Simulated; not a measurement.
Geometry relaxation of SnB₃₁N₃₂ (part 2 of 3)

Continued. System: SnB₃₁N₃₂ (defect cell, 64 atoms in the cell). Method: DFT PBE, scalar-relativistic, plane waves, PAW, spin-polarised; cutoff 420 eV, 2×2×2 k-mesh, Gaussian smearing of 0.05 eV, collinear spins. The structure derives from a Materials Project entry.

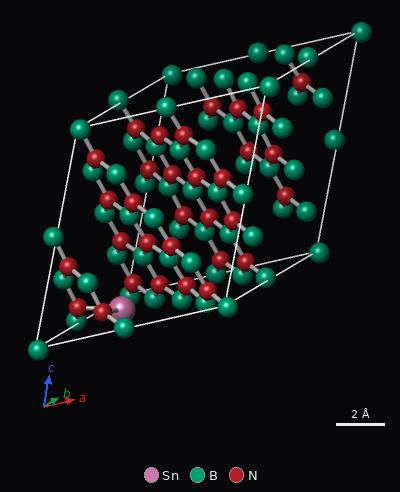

The geometry at step 7 of the log (ball-and-stick view of the cell of the calculation, seen slightly off an axis).

## Log, continued
```
SCF iter   1: F=—  HF=-23240.780603 eV  |F-HF|=—  |Δ(HF+E_count)|=         —  Δρ=7.92e-2 (↑7.22e-2 ↓7.92e-2)  dr2=1.37e2  dr2_m=5.57e-1  M=0.278 μB ∫|m|=0.375 μB  β_m=0.30  ethr=3.10e-3  ⟨swp⟩=6.1  Hψ=15277  notcnv=0  defer=483
preconditioner: auto → Kerker (q_TF=auto, 2.380 Å⁻¹)  [metal: Δε(μ)=0.022 eV  Ē_g=16.909 eV  σ=0.050 eV  W_gap=0.25  n_scr=136 (ndim 8)  ℏωp=24.1 eV  f_vac=0.000  D(μ)=13.68/eV (n_scr^D=84)]
spin=Collinear: Kerker preconditioning applied to the charge; magnetization (m = ρ↑ − ρ↓) channel mixes plain (no charge-response kernel on spin).
SCF iter   2: F=—  HF=-23213.672997 eV  |F-HF|=—  |Δ(HF+E_count)|=    2.71e1  Δρ=4.98e-2 (↑4.52e-2 ↓4.98e-2)  dr2=5.86e1  dr2_m=2.78e-1  M=0.267 μB ∫|m|=0.336 μB  β_m=0.30  ethr=3.10e-3  ⟨swp⟩=2.5  Hψ=5939  notcnv=0  defer=931
SCF iter   3: F=—  HF=-23195.682697 eV  |F-HF|=—  |Δ(HF+E_count)|=    1.80e1  Δρ=2.17e-2 (↑2.17e-2 ↓2.13e-2)  dr2=1.03e1  dr2_m=1.45e-1  M=0.180 μB ∫|m|=0.251 μB  β_m=0.30  ethr=3.10e-3  ⟨swp⟩=3.9  Hψ=6102  notcnv=0  defer=935
SCF iter   4: F=—  HF=-23192.077676 eV  |F-HF|=—  |Δ(HF+E_count)|=    3.61e0  Δρ=6.92e-3 (↑6.92e-3 ↓6.60e-3)  dr2=1.16e0  dr2_m=7.45e-2  M=0.103 μB ∫|m|=0.178 μB  β_m=0.30  ethr=3.10e-3  ⟨swp⟩=3.2  Hψ=5662  notcnv=0  defer=938
SCF iter   5: F=—  HF=-23192.028854 eV  |F-HF|=—  |Δ(HF+E_count)|=   4.88e-2  Δρ=6.14e-3 (↑6.14e-3 ↓5.84e-3)  dr2=6.65e-1  dr2_m=3.95e-2  M=0.090 μB ∫|m|=0.151 μB  β_m=0.30  ethr=4.33e-4  ⟨swp⟩=2.4  Hψ=2354  notcnv=0  defer=938
SCF iter   6: F=—  HF=-23192.253975 eV  |F-HF|=—  |Δ(HF+E_count)|=   2.25e-1  Δρ=3.18e-3 (↑1.97e-3 ↓3.18e-3)  dr2=6.87e-2  dr2_m=2.11e-2  M=0.081 μB ∫|m|=0.126 μB  β_m=0.30  ethr=2.49e-4  ⟨swp⟩=3.9  Hψ=4470  notcnv=0  defer=938
SCF iter   7: F=—  HF=-23192.290763 eV  |F-HF|=—  |Δ(HF+E_count)|=   3.68e-2  Δρ=1.99e-3 (↑1.47e-3 ↓1.99e-3)  dr2=2.16e-2  dr2_m=1.14e-2  M=0.073 μB ∫|m|=0.110 μB  β_m=0.30  ethr=2.57e-5  ⟨swp⟩=2.4  Hψ=4163  notcnv=0  defer=936
Mixer restart at iter 7: flushing history
spin-set hold released at iteration 7 (site moments contracting): the magnetisation degrees of freedom join the quasi-Newton model from the next iteration; the mixer history was flushed
SCF iter   8: F=—  HF=-23192.298065 eV  |F-HF|=—  |Δ(HF+E_count)|=   7.30e-3  Δρ=1.43e-3 (↑1.12e-3 ↓1.43e-3)  dr2=1.46e-2  dr2_m=6.11e-3  M=0.064 μB ∫|m|=0.096 μB  β_m=0.65  ethr=8.09e-6  ⟨swp⟩=1.2  Hψ=3192  notcnv=0  defer=934
SCF iter   9: F=—  HF=-23192.312965 eV  |F-HF|=—  |Δ(HF+E_count)|=   1.49e-2  Δρ=2.07e-4 (↑2.07e-4 ↓1.86e-4)  dr2=3.27e-3  dr2_m=4.15e-5  M=0.035 μB ∫|m|=0.047 μB  β_m=0.82  ethr=5.47e-6  ⟨swp⟩=2.1  Hψ=4430  notcnv=0  defer=934
SCF iter  10: F=—  HF=-23192.313863 eV  |F-HF|=—  |Δ(HF+E_count)|=   8.98e-4  Δρ=8.83e-5 (↑8.83e-5 ↓8.70e-5)  dr2=1.03e-3  dr2_m=7.36e-6  M=0.020 μB ∫|m|=0.028 μB  β_m=0.91  ethr=1.22e-6  ⟨swp⟩=2.2  Hψ=3898  notcnv=0  defer=935
SCF iter  11: F=—  HF=-23192.313731 eV  |F-HF|=—  |Δ(HF+E_count)|=   1.31e-4  Δρ=6.94e-5 (↑4.72e-5 ↓6.94e-5)  dr2=1.88e-4  dr2_m=5.53e-6  M=0.009 μB ∫|m|=0.013 μB  β_m=0.96  ethr=3.87e-7  ⟨swp⟩=2.2  Hψ=4353  notcnv=0  defer=935
SCF iter  12: F=—  HF=-23192.313725 eV  |F-HF|=—  |Δ(HF+E_count)|=   6.63e-6  Δρ=3.64e-5 (↑3.64e-5 ↓2.94e-5)  dr2=5.06e-5  dr2_m=4.19e-7  M=0.004 μB ∫|m|=0.006 μB  β_m=0.92  ethr=2.34e-8  ⟨swp⟩=3.0  Hψ=11055  notcnv=0
SCF iter  13: F=-23192.313722 eV  HF=-23192.313726 eV  |F-HF|=3.68e-6  |Δ(HF+E_count)|=   1.07e-6  Δρ=1.10e-5 (↑1.10e-5 ↓9.60e-6)  dr2=8.30e-6  dr2_m=7.93e-8  M=0.002 μB ∫|m|=0.002 μB  ethr=1.90e-8  ⟨swp⟩=3.6  Hψ=8186  notcnv=0
WARN: the starting moments were not kept: the SCF closed with an absolute magnetisation of 2.0e-3 μB, where they sum to 2 μB in size (4 sites). That is at most 0.1 of that sum. Measured as dr2_m measures the in/out step, that magnetisation stands 8.3e-8 eV from none, at or under the dr2_threshold of 6.3e-5 eV: it is no larger than a step whose dr2_m would equal this threshold. The system may hold no moment; this SCF shows only that its start led to no more than that. To try another start: raise the starting moments (crystal.atoms[].spin, magnetization.per_species, magnetization.initial_magnetization, or on a non-collinear deck that types none of these the spinor_matrix: blocks that start its atoms; where the total moment is fixed, keep their sum and leave initial_magnetization as it is; typed ones take the place of any that the run laid by itself, positive ones on a crystal's lanthanoids without a Hubbard term where scf.initial_density.shell_occupations: [] is typed) or, if the notice of its spin-set hold's release reads "site moments contracting" or "site moments show no strong build", lengthen the hold (scf.mixing.spin_hold: { on: { confirm: 4 } }). Each may lead to a state that holds a moment. A second SCF, from the converged charge density, with the starting moments and any scf.initial_density.shell_occupations laid on it anew, would have followed, and was not run: the deck does not ask for one (magnetization.retry_lost_moments is false, the default). To let it run, set magnetization.retry_lost_moments: true and run the deck again, where that key's refused combinations let it; where memory then withholds it, that run's warning says so.
SCF 1 converged in 13 iterations: F = -23192.313722 eV  dr2 = 8.30e-6
  greatest PAW one-centre occupation: 1.004 electrons in one spin orbital (limit 2), on the Sn atom at site 0 (counted from 0), in its partial waves of l = 2
relax step   1: F+E_penalty+E_count = -23192.31372222 eV  Δ(F+E_penalty+E_count) = +0.000e0 eV  max|allowed force component| = 4.302e1 eV/Å  Δτ_max = 0.0000 Å  (13 SCF iters, dr2 threshold 6.25e-5 eV, accepted)
Initial density: handed on by an earlier stage of this run
Starting moments: Σ|m| = 2 μB on 4 of 64 sites; this step starts from the density that it was given
Initial wavefunctions: those handed on with the density
iter 1 solved again at ethr=5.79e-4 eV; its pass at ethr=3.10e-3 eV (dr2=1.55e0 eV) is discarded
SCF iter   1: F=—  HF=-23209.781516 eV  |F-HF|=—  |Δ(HF+E_count)|=         —  Δρ=1.12e-2 (↑7.44e-3 ↓1.12e-2)  dr2=1.56e0  dr2_m=3.76e-2  M=0.014 μB ∫|m|=0.076 μB  β_m=0.30  ethr=5.79e-4  ⟨swp⟩=1.3  Hψ=15503  notcnv=0  defer=929
preconditioner: auto → Kerker (q_TF=auto, 2.380 Å⁻¹)  [metal: Δε(μ)=0.004 eV  Ē_g=15.941 eV  σ=0.050 eV  W_gap=0.05  n_scr=136 (ndim 8)  ℏωp=24.4 eV  f_vac=0.036  D(μ)=7.18/eV (n_scr^D=30)]
spin=Collinear: Kerker preconditioning applied to the charge; magnetization (m = ρ↑ − ρ↓) channel mixes plain (no charge-response kernel on spin).
SCF iter   2: F=—  HF=-23209.519781 eV  |F-HF|=—  |Δ(HF+E_count)|=   2.62e-1  Δρ=8.06e-3 (↑5.24e-3 ↓8.06e-3)  dr2=8.28e-1  dr2_m=2.02e-2  M=0.018 μB ∫|m|=0.067 μB  β_m=0.65  ethr=5.79e-4  ⟨swp⟩=1.9  Hψ=2422  notcnv=0  defer=929
SCF iter   3: F=—  HF=-23209.270653 eV  |F-HF|=—  |Δ(HF+E_count)|=   2.49e-1  Δρ=9.27e-4 (↑9.27e-4 ↓8.13e-4)  dr2=2.10e-2  dr2_m=1.76e-4  M=0.042 μB ∫|m|=0.048 μB  β_m=0.74  ethr=3.10e-4  ⟨swp⟩=3.1  Hψ=4542  notcnv=0  defer=932
SCF iter   4: F=—  HF=-23209.269096 eV  |F-HF|=—  |Δ(HF+E_count)|=   1.56e-3  Δρ=3.61e-4 (↑3.61e-4 ↓2.76e-4)  dr2=7.64e-3  dr2_m=7.95e-5  M=0.073 μB ∫|m|=0.077 μB  β_m=0.87  ethr=7.88e-6  ⟨swp⟩=2.1  Hψ=5249  notcnv=0  defer=932
SCF iter   5: F=—  HF=-23209.269538 eV  |F-HF|=—  |Δ(HF+E_count)|=   4.42e-4  Δρ=2.68e-4 (↑2.68e-4 ↓2.18e-4)  dr2=1.92e-3  dr2_m=2.22e-4  M=0.156 μB ∫|m|=0.162 μB  β_m=0.93  ethr=2.86e-6  ⟨swp⟩=2.0  Hψ=4358  notcnv=0  defer=932
SCF iter   6: F=—  HF=-23209.272142 eV  |F-HF|=—  |Δ(HF+E_count)|=   2.60e-3  Δρ=2.76e-4 (↑2.76e-4 ↓2.57e-4)  dr2=6.90e-4  dr2_m=3.50e-4  M=0.257 μB ∫|m|=0.271 μB  β_m=0.97  ethr=7.20e-7  ⟨swp⟩=2.5  Hψ=4495  notcnv=0  defer=930
SCF iter   7: F=—  HF=-23209.277177 eV  |F-HF|=—  |Δ(HF+E_count)|=   5.04e-3  Δρ=3.69e-4 (↑3.69e-4 ↓1.89e-4)  dr2=1.89e-3  dr2_m=3.74e-4  M=0.400 μB ∫|m|=0.427 μB  β_m=0.98  ethr=2.58e-7  ⟨swp⟩=3.3  Hψ=5449  notcnv=0  defer=930
SCF iter   8: F=—  HF=-23209.278657 eV  |F-HF|=—  |Δ(HF+E_count)|=   1.48e-3  Δρ=3.44e-4 (↑3.44e-4 ↓1.51e-4)  dr2=2.48e-3  dr2_m=2.72e-4  M=0.442 μB ∫|m|=0.474 μB  β_m=0.99  ethr=2.58e-7  ⟨swp⟩=2.4  Hψ=5026  notcnv=0  defer=930
SCF iter   9: F=—  HF=-23209.279614 eV  |F-HF|=—  |Δ(HF+E_count)|=   9.57e-4  Δρ=1.13e-4 (↑1.13e-4 ↓8.75e-5)  dr2=9.55e-4  dr2_m=1.09e-5  M=0.492 μB ∫|m|=0.541 μB  β_m=1.00  ethr=2.58e-7  ⟨swp⟩=2.9  Hψ=5078  notcnv=0  defer=930
SCF iter  10: F=—  HF=-23209.278850 eV  |F-HF|=—  |Δ(HF+E_count)|=   7.64e-4  Δρ=1.30e-4 (↑1.10e-4 ↓1.30e-4)  dr2=1.57e-4  dr2_m=7.13e-5  M=0.447 μB ∫|m|=0.489 μB  β_m=1.00  ethr=2.58e-7  ⟨swp⟩=2.4  Hψ=5052  notcnv=0  defer=930
SCF iter  11: F=—  HF=-23209.279383 eV  |F-HF|=—  |Δ(HF+E_count)|=   5.33e-4  Δρ=2.90e-5 (↑2.48e-5 ↓2.90e-5)  dr2=6.94e-5  dr2_m=8.97e-7  M=0.488 μB ∫|m|=0.541 μB  β_m=1.00  ethr=5.90e-8  ⟨swp⟩=3.3  Hψ=5722  notcnv=0  defer=930
iter 12 did not close the SCF: its close was put off for a magnetic moment that had not settled (scf_convergence_deferred on its scf_iter line)
SCF iter  12: F=-23209.279356 eV  HF=-23209.279373 eV  |F-HF|=1.65e-5  |Δ(HF+E_count)|=   1.07e-5  Δρ=1.91e-5 (↑1.80e-5 ↓1.91e-5)  dr2=2.18e-5  dr2_m=3.42e-7  M=0.486 μB ∫|m|=0.539 μB  β_m=0.97  ethr=2.60e-8  ⟨swp⟩=3.2  Hψ=7479  notcnv=0
iter 13 did not close the SCF: its close was put off for a magnetic moment that had not settled (scf_convergence_deferred on its scf_iter line)
SCF iter  13: F=-23209.279362 eV  HF=-23209.279365 eV  |F-HF|=2.61e-6  |Δ(HF+E_count)|=   7.92e-6  Δρ=2.18e-5 (↑2.18e-5 ↓1.67e-5)  dr2=8.45e-6  dr2_m=1.33e-6  M=0.479 μB ∫|m|=0.530 μB  β_m=0.88  ethr=8.16e-9  ⟨swp⟩=2.0  Hψ=8915  notcnv=0
SCF iter  14: F=-23209.279367 eV  HF=-23209.279368 eV  |F-HF|=1.36e-6  |Δ(HF+E_count)|=   3.15e-6  Δρ=8.92e-6 (↑4.45e-6 ↓8.92e-6)  dr2=2.53e-6  dr2_m=1.30e-7  M=0.480 μB ∫|m|=0.532 μB  ethr=3.16e-9  ⟨swp⟩=1.4  Hψ=7665  notcnv=0
SCF 2 converged in 14 iterations: F = -23209.279367 eV  dr2 = 2.53e-6
  greatest PAW one-centre occupation: 0.995 electrons in one spin orbital (limit 2), on the Sn atom at site 0 (counted from 0), in its partial waves of l = 2
relax step   2: F+E_penalty+E_count = -23209.27936652 eV  Δ(F+E_penalty+E_count) = -1.697e1 eV  max|allowed force component| = 1.315e1 eV/Å  Δτ_max = 0.1978 Å  (14 SCF iters, dr2 threshold 1.00e-4 eV, accepted)
[... from here on the SCF iterations and repeated set-up lines of each step are left out, up to the last step ...]
SCF 3 converged in 7 iterations: F = -23213.910509 eV  dr2 = 8.91e-6
relax step   3: F+E_penalty+E_count = -23213.91050905 eV  Δ(F+E_penalty+E_count) = -4.631e0 eV  max|allowed force component| = 6.302e0 eV/Å  Δτ_max = 0.1679 Å  (7 SCF iters, dr2 threshold 1.00e-4 eV, accepted)
SCF 4 converged in 6 iterations: F = -23215.504719 eV  dr2 = 1.35e-5
relax step   4: F+E_penalty+E_count = -23215.50471894 eV  Δ(F+E_penalty+E_count) = -1.594e0 eV  max|allowed force component| = 5.329e0 eV/Å  Δτ_max = 0.2000 Å  (6 SCF iters, dr2 threshold 1.00e-4 eV, accepted)
SCF 5 converged in 6 iterations: F = -23216.974077 eV  dr2 = 3.15e-5
relax step   5: F+E_penalty+E_count = -23216.97407741 eV  Δ(F+E_penalty+E_count) = -1.469e0 eV  max|allowed force component| = 3.386e0 eV/Å  Δτ_max = 0.2000 Å  (6 SCF iters, dr2 threshold 1.00e-4 eV, accepted)
SCF 6 converged in 6 iterations: F = -23217.661641 eV  dr2 = 8.56e-6
relax step   6: F+E_penalty+E_count = -23217.66164063 eV  Δ(F+E_penalty+E_count) = -6.876e-1 eV  max|allowed force component| = 1.131e0 eV/Å  Δτ_max = 0.1949 Å  (6 SCF iters, dr2 threshold 1.00e-4 eV, accepted)
SCF 7 converged in 6 iterations: F = -23217.934158 eV  dr2 = 2.29e-5
relax step   7: F+E_penalty+E_count = -23217.93415796 eV  Δ(F+E_penalty+E_count) = -2.725e-1 eV  max|allowed force component| = 1.046e0 eV/Å  Δτ_max = 0.2000 Å  (6 SCF iters, dr2 threshold 1.00e-4 eV, accepted)
SCF 8 converged in 6 iterations: F = -23218.094467 eV  dr2 = 9.67e-6
relax step   8: F+E_penalty+E_count = -23218.09446668 eV  Δ(F+E_penalty+E_count) = -1.603e-1 eV  max|allowed force component| = 1.533e-1 eV/Å  Δτ_max = 0.1616 Å  (6 SCF iters, dr2 threshold 1.00e-4 eV, accepted)
SCF 9 converged in 10 iterations: F = -23218.183424 eV  dr2 = 1.54e-8
relax step   9: F+E_penalty+E_count = -23218.18342387 eV  Δ(F+E_penalty+E_count) = -8.896e-2 eV  max|allowed force component| = 2.716e-1 eV/Å  Δτ_max = 0.1910 Å  (10 SCF iters, accepted)
SCF 10 converged in 8 iterations: F = -23218.224515 eV  dr2 = 2.38e-7
relax step  10: F+E_penalty+E_count = -23218.22451469 eV  Δ(F+E_penalty+E_count) = -4.109e-2 eV  max|allowed force component| = 3.548e-1 eV/Å  Δτ_max = 0.1934 Å  (8 SCF iters, dr2 threshold 4.61e-6 eV, accepted)
SCF 11 converged in 6 iterations: F = -23218.281321 eV  dr2 = 1.64e-5
relax step  11: F+E_penalty+E_count = -23218.28132146 eV  Δ(F+E_penalty+E_count) = -5.681e-2 eV  max|allowed force component| = 2.092e-1 eV/Å  Δτ_max = 0.2000 Å  (6 SCF iters, dr2 threshold 1.00e-4 eV, accepted)
SCF 12 converged in 6 iterations: F = -23218.289767 eV  dr2 = 2.82e-6
relax step  12: F+E_penalty+E_count = -23218.28976723 eV  Δ(F+E_penalty+E_count) = -8.446e-3 eV  max|allowed force component| = 8.833e-2 eV/Å  Δτ_max = 0.0842 Å  (6 SCF iters, dr2 threshold 1.52e-5 eV, accepted)
```

The run behind this (64 atoms in its input) took 16 min of wall time on 4 threads of Arm Neoverse N1, with a peak memory of 3.5 GiB. Launch command: `dft run input.yaml --threads 4 --pin off --max-ram 10240MiB --backend cpu --events-out ev --progress --plain --runs-dir out`. The host was shared, so the time is rough. The program was a development build.
